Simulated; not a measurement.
Cd17HgTe18 (cell with a defect)

Input

```
crystal:
  lattice:
    - [7.0150977458, -4.0501685719, 7.665490654]
    - [0.0, 8.1003371438, 7.665490654]
    - [-7.0150977458, -4.0501685719, 7.665490654]
  atoms:
    - { symbol: Hg, position: [0.2201157331, 0.22334053, 0.5582322808] }
    - { symbol: Cd, position: [0.8889623818, 0.5556290485, 0.5556290485] }
    - { symbol: Cd, position: [0.5556290485, 0.2222957151, 0.2222957151] }
    - { symbol: Cd, position: [0.8889623818, 0.2222957151, 0.8889623818] }
    - { symbol: Cd, position: [0.2222957151, 0.5556290485, 0.2222957151] }
    - { symbol: Cd, position: [0.5556290485, 0.8889623818, 0.5556290485] }
    - { symbol: Cd, position: [0.8889623818, 0.8889623818, 0.2222957151] }
    - { symbol: Cd, position: [0.5556290485, 0.5556290485, 0.8889623818] }
    - { symbol: Cd, position: [0.2222957151, 0.8889623818, 0.8889623818] }
    - { symbol: Cd, position: [0.611184604, 0.2778512707, 0.611184604] }
    - { symbol: Cd, position: [0.2778512707, 0.611184604, 0.611184604] }
    - { symbol: Cd, position: [0.9445179374, 0.2778512707, 0.2778512707] }
    - { symbol: Cd, position: [0.2778512707, 0.2778512707, 0.9445179374] }
    - { symbol: Cd, position: [0.611184604, 0.611184604, 0.2778512707] }
    - { symbol: Cd, position: [0.9445179374, 0.9445179374, 0.611184604] }
    - { symbol: Cd, position: [0.2778512707, 0.9445179374, 0.2778512707] }
    - { symbol: Cd, position: [0.9445179374, 0.611184604, 0.9445179374] }
    - { symbol: Cd, position: [0.611184604, 0.9445179374, 0.9445179374] }
    - { symbol: Te, position: [0.3522382122, 0.3503693611, 0.6812814237] }
    - { symbol: Te, position: [0.013815396, 0.6804820626, 0.6804820626] }
    - { symbol: Te, position: [0.6804820626, 0.3471487293, 0.3471487293] }
    - { symbol: Te, position: [0.013815396, 0.3471487293, 0.013815396] }
    - { symbol: Te, position: [0.3471487293, 0.6804820626, 0.3471487293] }
    - { symbol: Te, position: [0.6804820626, 0.013815396, 0.6804820626] }
    - { symbol: Te, position: [0.013815396, 0.013815396, 0.3471487293] }
    - { symbol: Te, position: [0.6804820626, 0.6804820626, 0.013815396] }
    - { symbol: Te, position: [0.3471487293, 0.013815396, 0.013815396] }
    - { symbol: Te, position: [0.7360376182, 0.4027042849, 0.7360376182] }
    - { symbol: Te, position: [0.4027042849, 0.7360376182, 0.7360376182] }
    - { symbol: Te, position: [0.0692481674, 0.4041360314, 0.3959287792] }
    - { symbol: Te, position: [0.4027042849, 0.4027042849, 0.0693709515] }
    - { symbol: Te, position: [0.7360376182, 0.7360376182, 0.4027042849] }
    - { symbol: Te, position: [0.0713573853, 0.0683763213, 0.7397410184] }
    - { symbol: Te, position: [0.4034934839, 0.0720516897, 0.400297959] }
    - { symbol: Te, position: [0.0693709515, 0.7360376182, 0.0693709515] }
    - { symbol: Te, position: [0.7360376182, 0.0693709515, 0.0693709515] }
  host:
    lattice:
      - [4.6767318305, 0.0, 0.0]
      - [-2.3383659153, 4.0501685719, 0.0]
      - [0.0, 0.0, 7.665490654]
    atoms:
      - { symbol: Cd, position: [0.3333333333, 0.6666666667, 0.0002204788] }
      - { symbol: Cd, position: [0.6666666667, 0.3333333333, 0.5002204788] }
      - { symbol: Te, position: [0.3333333333, 0.6666666667, 0.3747795212] }
      - { symbol: Te, position: [0.6666666667, 0.3333333333, 0.8747795212] }
basis:
  ecutwfc: 420
  xc_grid: 2
kpoints:
  mp_grid: { grid: [2, 2, 2], shift: [0.5, 0.5, 0.5] }
hamiltonian:
  xc: pbe
scf:
  occupations: { method: gaussian, width: 0.01 }
output:
  forces: true
  stress: false
  eigenvalues: true
  charged_corrections:
    defect_position: [0.22229572, 0.22229572, 0.55562905]
    epsilon: [[11.8551, 0.0, 0.0], [0.0, 11.8551, 0.0], [0.0, 0.0, 12.4474]]
  write_density: true
  write_potential: true
  elf: true
  volumetric_format: npy
relax:
  adjacent_minimum: "off"
  f_tol: 0.025
  max_steps: 45
```

Run with:

```sh
dft run input.yaml --threads 4 --pin off --max-ram 10240MiB --backend cpu --events-out ev --progress --plain --runs-dir out
```

The fields are those of the run's last geometry, not of the input's.

Theory: DFT PBE, scalar-relativistic, plane waves, PAW.

The density is the valence pseudo-density of a PAW calculation; it isn't the true density close to the nuclei.

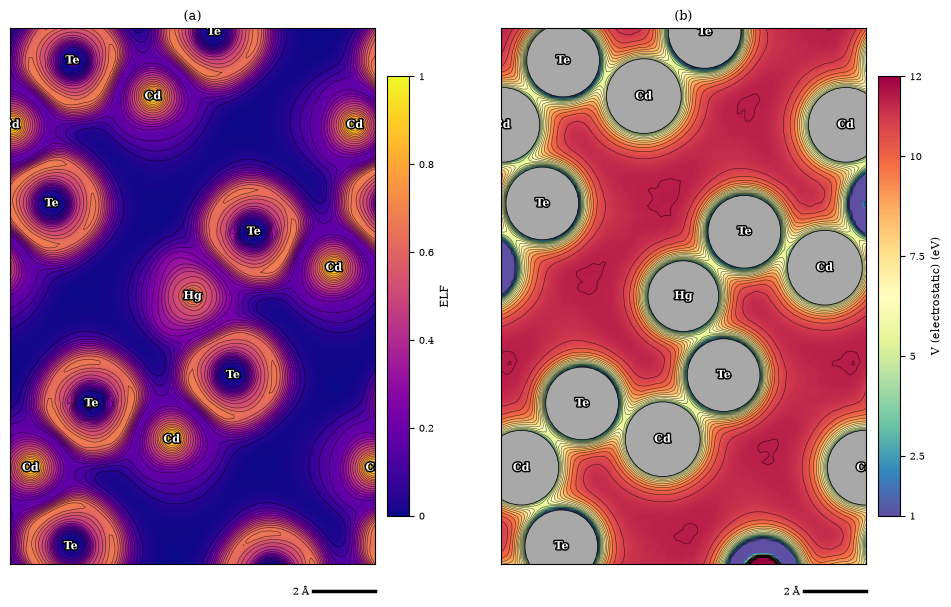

Figure 1. (a) ELF; (b) electrostatic potential (local pseudopotential plus Hartree) felt by an electron on the (011̄) plane of the calculation cell. Grey discs cover the atomic cores in the potential map.

> What does the map show?

Atoms in the plane: Hg, Cd and Te. Cd–Te (2.86 Å): the ELF is about 0.50 at the midpoint and 0.15 at its lowest between the atoms. Hg–Te (2.88 Å): the ELF is about 0.40 at the midpoint and 0.25 at its lowest between the atoms. The features right at Hg and Cd lie inside the PAW spheres, where the map follows smoothed inner orbitals and isn't to be read closely. Outside the cores the potential energy rises away from the atoms and is highest about 2.8 Å from the nearest atoms; its zero is arbitrary.

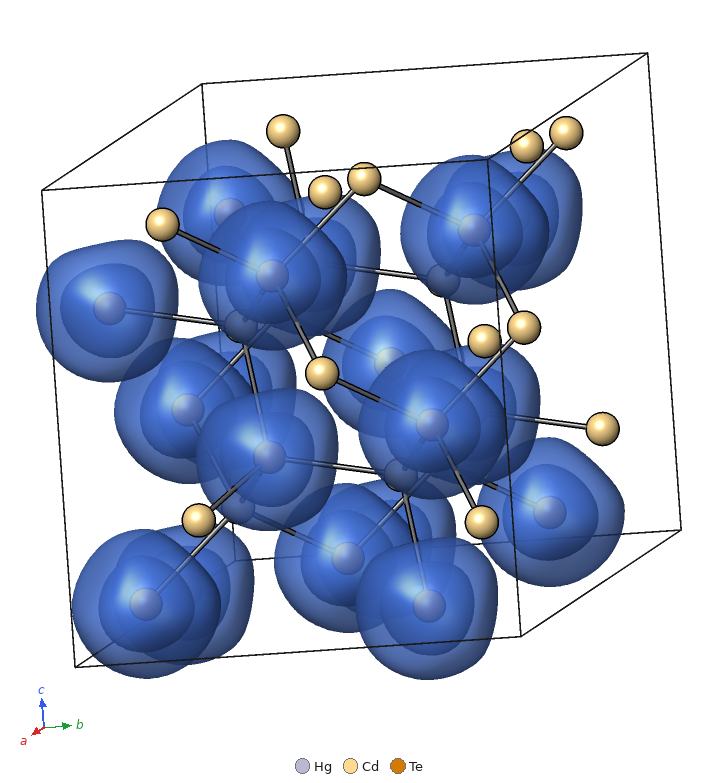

Figure 2. Isosurface of the ELF at 0.55 (blue), seen slightly off an axis. Only the valence region is drawn (cores and ρ < 0.01 e/Å³ removed). Sticks mark near contacts.

> Where are the electrons localised?

The surface consists of 18 regions wrapped around Te (the valence shell of each), counted in one cell of 36 atoms. Regions shared between cells count once. Profiles from the grid: Hg–Te (2.87 Å): the ELF is about 0.40 at the midpoint and 0.25 at its lowest between the atoms.

> Does the calculation make it a metal, or give it a gap?

It is gapped, with a Kohn–Sham gap of 1.6 eV at the computed k-points, an upper bound to the gap of this method.

The PBE relaxation behind this (36 atoms in its input) needed 3 min on 4 threads of Intel Xeon 6975P-C (Granite Rapids), with a peak memory of 7.9 GiB. The machine was shared, and the program was a development build.
